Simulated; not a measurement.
B6CN6O: single-point calculation (part 1 of 2)

B6CN6O (slab, 14 atoms in the cell), computed with DFT PBE+D3(BJ), scalar-relativistic, plane waves, PAW, PAW set soft_1, no spin polarisation.

The structure derives from a Materials Project entry. Figures and captions count atoms from 1; the log counts them from 0 in places.

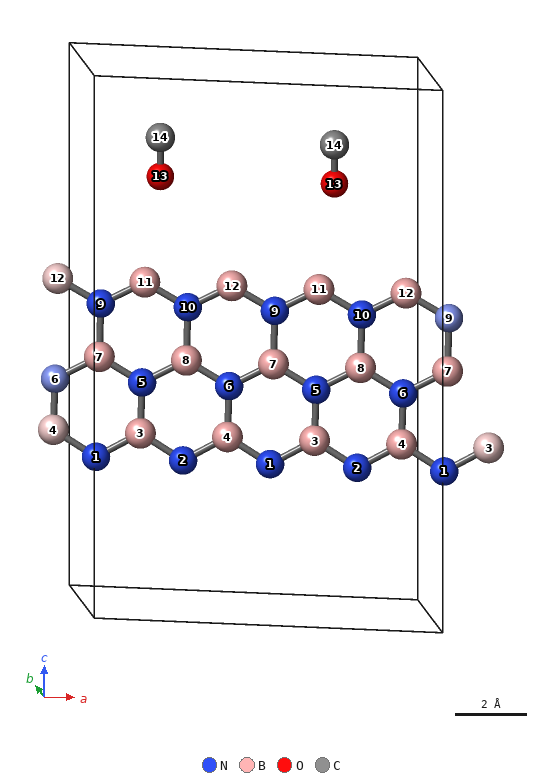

*The input geometry (ball-and-stick view of the 2 × 1 repeat of the cell, with the vacuum cut short, seen slightly off an axis; neighbours outside the cell are drawn fainter; atoms are numbered from 1 in the order of the input).*

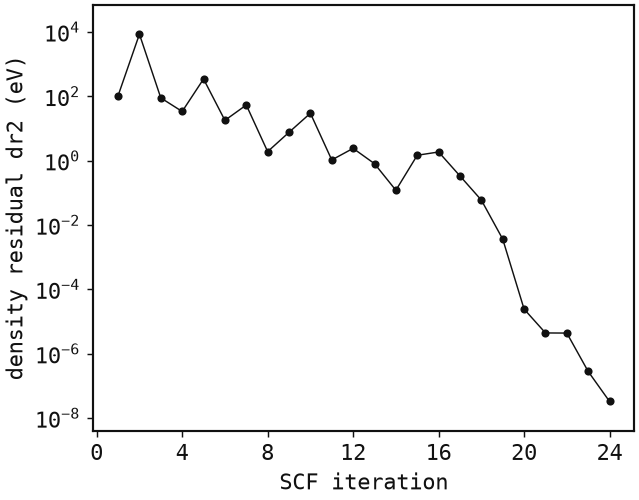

*Convergence of the self-consistent field: density residual dr2 against the SCF iteration.*

The residual falls unevenly and jumps up by a factor of two or more 7 times on the way down.

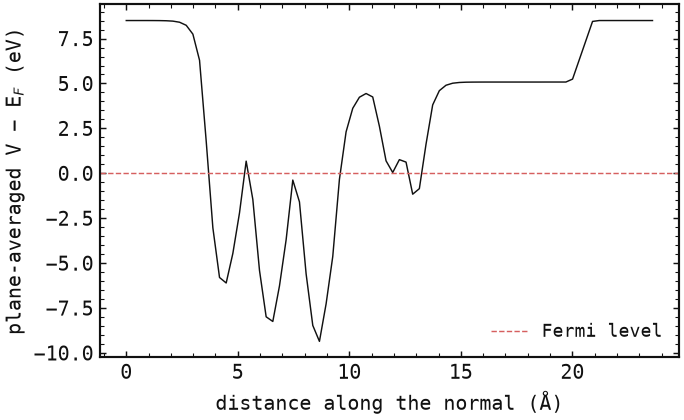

*Plane average of the electrostatic potential energy of an electron across the cell, from the Fermi level.*

The vacuum level lies 5.08 eV above the Fermi level on the upper side and 8.50 eV on the lower.

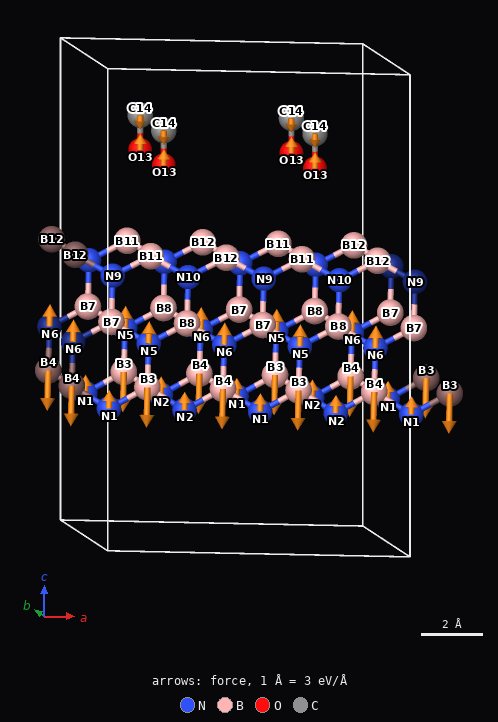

*Forces on the atoms as orange arrows (ball-and-stick view of the 2 × 2 repeat of the cell, with the vacuum cut short, seen slightly off an axis; neighbours outside the cell are drawn fainter; atoms are numbered from 1 in the order of the input); the smallest are left out.*

The largest act on B4 (4.00 eV/Å); B3 (3.99 eV/Å); N6 (2.22 eV/Å); N5 (2.20 eV/Å), among others. The geometry is not a stationary point of this energy.

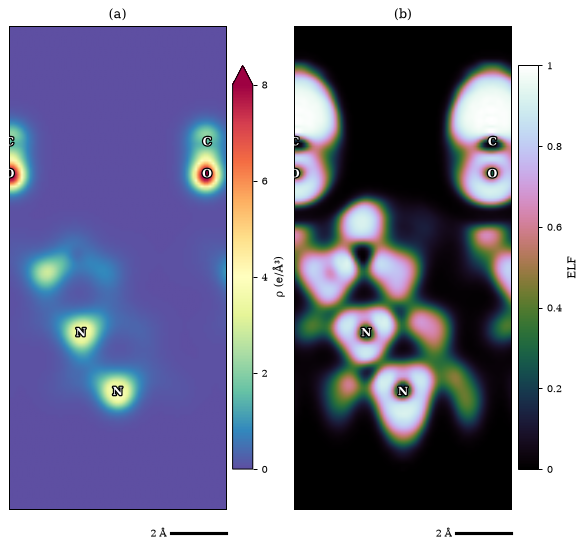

*(a) valence electron density; (b) ELF on the (110) plane of the calculation cell, a cut from vacuum to vacuum.*

Atoms in the plane: N, O and C. C–O (1.15 Å): ρ is about 4 e/Å³ halfway; the ELF peaks at about 0.85 between the atoms (inside overlapping PAW spheres, so only a guide) (a multiple bond by its length, whose ELF region spreads away from the axis). The density dies away to nearly zero in the vacuum. In a PAW calculation such maps are meaningful between the atoms, not at the nuclei.

These pictures come from the run below.

**Input**
```yaml
crystal:
  lattice:
    - [5.0107822412, 0.0, 0.0]
    - [-1.2526955603, 3.3759068938, 0.0]
    - [0.0, 0.0, 23.8909407757]
  atoms:
    - { symbol: "N", position: [0.0225224602, 0.0900898407, 0.1674274796] }
    - { symbol: "N", position: [0.5225224602, 0.0900898407, 0.1674274796] }
    - { symbol: B, position: [0.28420514, 0.1368205599, 0.1969715097] }
    - { symbol: B, position: [0.78420514, 0.1368205599, 0.1969715097] }
    - { symbol: "N", position: [0.3069455749, 0.2277822996, 0.2561370414] }
    - { symbol: "N", position: [0.8069455749, 0.2277822996, 0.2561370414] }
    - { symbol: B, position: [0.0673540776, 0.2694190198, 0.2840931588] }
    - { symbol: B, position: [0.5673540776, 0.2694190198, 0.2840931588] }
    - { symbol: "N", position: [0.0866484753, 0.34662761, 0.3466905495] }
    - { symbol: "N", position: [0.5866484753, 0.34662761, 0.3466905495] }
    - { symbol: B, position: [0.3437108416, 0.3748773482, 0.3742397949] }
    - { symbol: B, position: [0.8437108416, 0.3748773482, 0.3742397949] }
    - { symbol: O, position: [0.4687108416, 0.6248773482, 0.4956247176] }
    - { symbol: C, position: [0.4687108416, 0.6248773482, 0.543760118] }
basis:
  ecutwfc: 420
kpoints:
  mp_grid: { grid: [6, 8, 1] }
hamiltonian:
  xc: pbe
  pseudopotentials: { kind: paw, paw: { folder: soft_1 } }
  dispersion: d3bj
scf:
  occupations: { method: gaussian, width: 0.05 }
output:
  forces: true
  eigenvalues: true
  write_density: true
  write_potential: true
  elf: true
  volumetric_format: npy
efield:
  axis: 3
  dipole_correction: true
  ramp_width: 0.04
```

Launched with:
```bash
dft run input.yaml --threads 1 --pin off --max-ram 3072MiB --backend cpu --events-out ev --progress --plain --runs-dir out
```

**The program's output**
```
Engine: dft, x86_64-unknown-linux-gnu
Pseudopotentials: kind: paw
Pseudopotential: N, paw, valence charge 5, recommended cutoff 420 eV (normal), [file]
Pseudopotential: B, paw, valence charge 3, recommended cutoff 420 eV (normal), [file]
Pseudopotential: O, paw, valence charge 6, recommended cutoff 420 eV (normal), [file]
Pseudopotential: C, paw, valence charge 4, recommended cutoff 420 eV (normal), [file]
Functional definition: PBE
  parameter kappa = 0.804
  parameter beta = 0.06672455060314922
  exchange = pbe_x(kappa = kappa, mu = beta*pi^2/3)
  correlation = pbe_c(beta = beta)
Crystal: 14 atoms, lattice volume = 404.138 Å³
Basis set: ecut = 420 eV, 7855 PW (Γ), exchange–correlation on 72×50×320 points (8 copies of the dense FFT grid, shifted against one another)
Bands: 43, of which v1, the nominal top of the filled ones, is band 29 counted from 1 (28 counted from 0)
Symmetry: 1 space group operations
Space group: P1 (ITA 1), of the structure as read, at distance tolerance 7.4e-5 Å
k-points: 26 of 48 (time reversal used)
Non-local potential: N, projectors of the file, l = 0: 2, l = 1: 2, l = 2: 1
Non-local potential: B, projectors of the file, l = 0: 2, l = 1: 2, l = 2: 1
Non-local potential: O, projectors of the file, l = 0: 2, l = 1: 2, l = 2: 1
Non-local potential: C, projectors of the file, l = 0: 2, l = 1: 2, l = 2: 1
PAW form: soft (Blöchl's): semilocal exchange-correlation on the pseudo side does not see the compensation charge
PAW one-centre angular grid: N, 110 points (default); XC on 64 Gauss nodes
PAW one-centre angular grid: B, 110 points (default); XC on 64 Gauss nodes
PAW one-centre angular grid: O, 110 points (default); XC on 64 Gauss nodes
PAW one-centre angular grid: C, 110 points (default); XC on 64 Gauss nodes
Initial wavefunctions: pseudopotential atomic-orbital guess
Functional: x = pbe(κ = 0.804, μ = 0.2195149727645171), c = pbe(β = 0.06672455060314922)
```

Cost: a run of the PBE+D3(BJ) single point behind this (14 atoms in its input) needed 2 min of wall time on one thread of Intel Xeon Platinum 8259CL (Skylake/Cascade Lake), with a peak memory of 0.74 GiB. The host was shared, and the program was a development build.
